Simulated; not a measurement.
## A series of single points on InGaN2

System: InGaN2 (P3m1, 4 atoms in the cell).
Method: DFT PBEsol, scalar-relativistic, plane waves, PAW, no spin polarisation.

The 5 runs differ only in the geometry, by a strain of the cell at fixed fractional positions. Against run 3, the strain is εxx = η and εyy = η. The structure derives from a Materials Project entry.

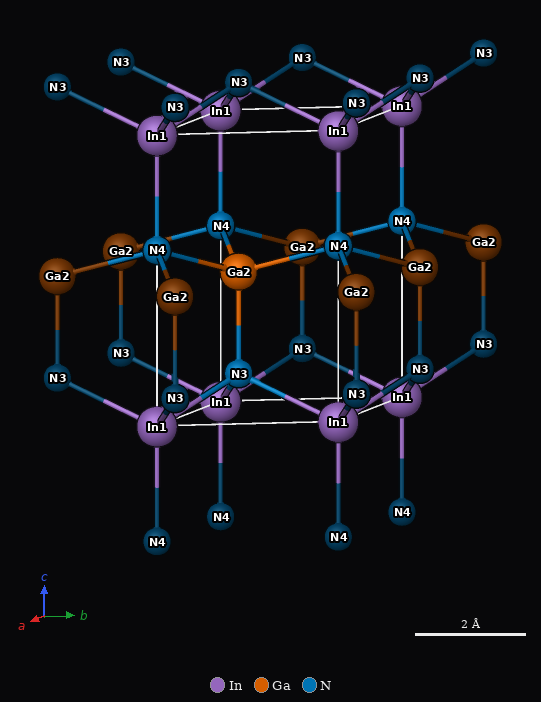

Figure 1. The structure of run 3 (ball-and-stick view of the cell of the calculation, seen slightly off an axis; neighbours outside the cell are drawn fainter; atoms are numbered from 1 in the order of the input). An atom can appear more than once, as a periodic image.

## Input of run 3
```yaml
crystal:
  lattice:
    - [3.3535558108, 0.0, 0.0]
    - [-1.6767779054, 2.9042645252, 0.0]
    - [0.0, 0.0, 5.3622202964]
  atoms:
    - { symbol: In, position: [0.0, 0.0, 0.9971100055] }
    - { symbol: Ga, position: [0.6666666667, 0.3333333333, 0.4959163612] }
    - { symbol: "N", position: [0.6666666667, 0.3333333333, 0.1460088817] }
    - { symbol: "N", position: [0.0, 0.0, 0.6025637517] }
basis:
  ecutwfc: 420
kpoints:
  mp_grid: { grid: [12, 12, 6] }
hamiltonian:
  xc: pbesol
scf:
  occupations: { method: gaussian, width: 0.03 }
output:
  forces: true
  stress: true
  eigenvalues: true
```

Command:
```bash
dft run input.yaml --threads 2 --pin off --max-ram 5120MiB --backend cpu --events-out ev --progress --plain --runs-dir out
```

Run 4 differs from it as follows:
```diff
-    - [3.3535558108, 0.0, 0.0]
-    - [-1.6767779054, 2.9042645252, 0.0]
+    - [3.4373947061, 0.0, 0.0]
+    - [-1.718697353, 2.9768711383, 0.0]
```

## Results, with one run withheld

```csv
run,strain parameter η (%),"free energy per atom, from the lowest run given (meV)",pressure (GPa),gap on the mesh (eV)
1,−5.0000,114.89,26.85,0.72
2,−2.5000,30.02,14.23,0.62
3,0.0000,0.00,4.58,0.48
4,2.5000,?,?,?
5,5.0000,60.30,−8.12,0.11
```

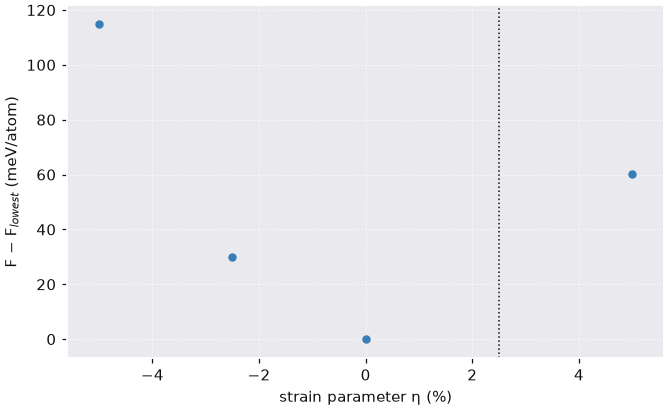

Figure 2. Free energy per atom of the runs given; the dotted line marks run 4.

Estimate the energy of run 4 from the others.

A quadratic polynomial in the coordinate, fitted to the 4 runs given, misses them by at most 3.22 meV per atom. With x = η + 0.6250, it reads F = 2.3 − 9.7785 x + 3.5842 x² (meV per atom). At run 4 it gives 6.74 meV per atom, and the run itself gives 13.28. The fit has its minimum at η = 0.7391 %. The fit misses that run by 6.54 meV per atom. The gap on the mesh goes, without turning, from 0.72 eV in run 1 to 0.11 eV in run 5; run 4 has 0.30 eV. These are gaps of this functional on this mesh, which can miss the band edges; they aren't the measured gap.

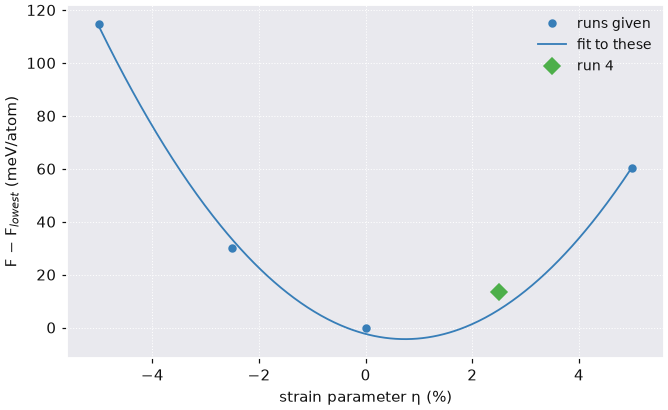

Figure 3. The fit and the withheld run.

## Output, shortened to warnings, some set-up lines, iterations and results (run 4)
```
Basis set: ecut = 420 eV, 1085 PW (Γ), exchange–correlation on 48×48×72 points (8 copies of the dense FFT grid, shifted against one another)
Symmetry: 6 space group operations
k-points: 100 of 864 (time reversal used)
Initial density: superposition of atomic densities (neutral atoms: chi_scale 0, normalization atom), corrected by the library's trained network
[...]
SCF iter   1: F=—  HF=-10026.355296 eV  |F-HF|=—  |Δ(HF+E_count)|=         —  Δρ=1.35e-2  dr2=1.07e-1  ethr=1.77e-3  ⟨swp⟩=5.9  Hψ=9672  notcnv=0
SCF iter   2: F=—  HF=-10026.327404 eV  |F-HF|=—  |Δ(HF+E_count)|=   2.79e-2  Δρ=2.26e-3  dr2=2.13e-3  ethr=2.97e-4  ⟨swp⟩=2.0  Hψ=3743  notcnv=0
SCF iter   3: F=—  HF=-10026.327045 eV  |F-HF|=—  |Δ(HF+E_count)|=   3.59e-4  Δρ=1.05e-3  dr2=5.43e-4  ethr=5.91e-6  ⟨swp⟩=2.7  Hψ=3851  notcnv=0
SCF iter   4: F=—  HF=-10026.327017 eV  |F-HF|=—  |Δ(HF+E_count)|=   2.81e-5  Δρ=4.12e-4  dr2=1.13e-4  ethr=1.51e-6  ⟨swp⟩=2.2  Hψ=4006  notcnv=0
SCF iter   5: F=—  HF=-10026.327009 eV  |F-HF|=—  |Δ(HF+E_count)|=   7.61e-6  Δρ=1.63e-4  dr2=1.53e-5  ethr=3.13e-7  ⟨swp⟩=2.0  Hψ=3799  notcnv=0
SCF iter   6: F=—  HF=-10026.327002 eV  |F-HF|=—  |Δ(HF+E_count)|=   6.57e-6  Δρ=4.81e-5  dr2=1.29e-6  ethr=4.24e-8  ⟨swp⟩=2.8  Hψ=3952  notcnv=0
SCF iter   7: F=-10026.327003 eV  HF=-10026.327003 eV  |F-HF|=1.46e-8  |Δ(HF+E_count)|=   9.29e-7  Δρ=7.14e-6  dr2=3.74e-8  ethr=2.78e-10  ⟨swp⟩=3.3  Hψ=9550  notcnv=0
SCF 1 converged in 7 iterations: F = -10026.327003 eV  dr2 = 3.74e-8
SCF converged after 7 iterations
Free energy (F): -10026.327003 eV
Harris-Foulkes:  -10026.327003 eV  (|F-HF|=1.46e-8)
Internal energy: -10026.327003 eV  (E = F + TS)
E sigma→0 (E₀):  -10026.327003 eV
Fermi energy:    9.381758 eV
--- Per-component energies (eV) ---
  E_band       = -22.167583
  E_kinetic    = 617.959684
  E_local      = -3290.070297  (includes V_loc(G=0)·N_el)
  E_nonlocal   = 891.797767
  E_hartree    = 1414.808590
  E_xc         = -398.658620
  E_vxc        = -307.304171  (∫ρ·V_xc dr)
  E_paw        = -6285.634036  (= ΣΔE_a)
  E_vpaw       = -764.168211  (= ΣTr[D̂ρ^β])
  E_aug_tail   = 0.000058  (compensation charges beyond the density's cutoff)
  E_ewald      = -2977.685227
  E_core_change = 1.155078  (= ΣΔE_core)
  E_smearing   = -0.000000  (= −TS)
  E_closure    = -0.000000  (closes the sum)
  Σ components = -10026.327003   (vs F -10026.327003, Δ=0.00e0)
--- Forces (eV/Å), atoms counted from 1 ---
  atom   1  In     0.00000000     0.00000000     0.72392501
  atom   2  Ga    -0.00000000     0.00000000     0.50548927
  atom   3  N      0.00000000    -0.00000000    -0.80444233
  atom   4  N      0.00000000    -0.00000000    -0.42494196
  max |Σ_I F_I| component: 3.00e-5 eV/Å
--- Stress (GPa, compression-positive) ---
       -7.567746      -0.000000       0.000000
        0.000000      -7.567746       0.000000
        0.000000       0.000000       7.025658
  P = ⅓ Tr σ = -2.7033 GPa (-27.033 kbar)
```

Run times: 5 timed runs behind this (PBEsol single point; inputs of 4 atoms) took 6.7 to 7.2 s of wall time each (median 6.9 s), on 2 threads of Arm Neoverse V1. The hosts were shared with other jobs. The program was a development build.
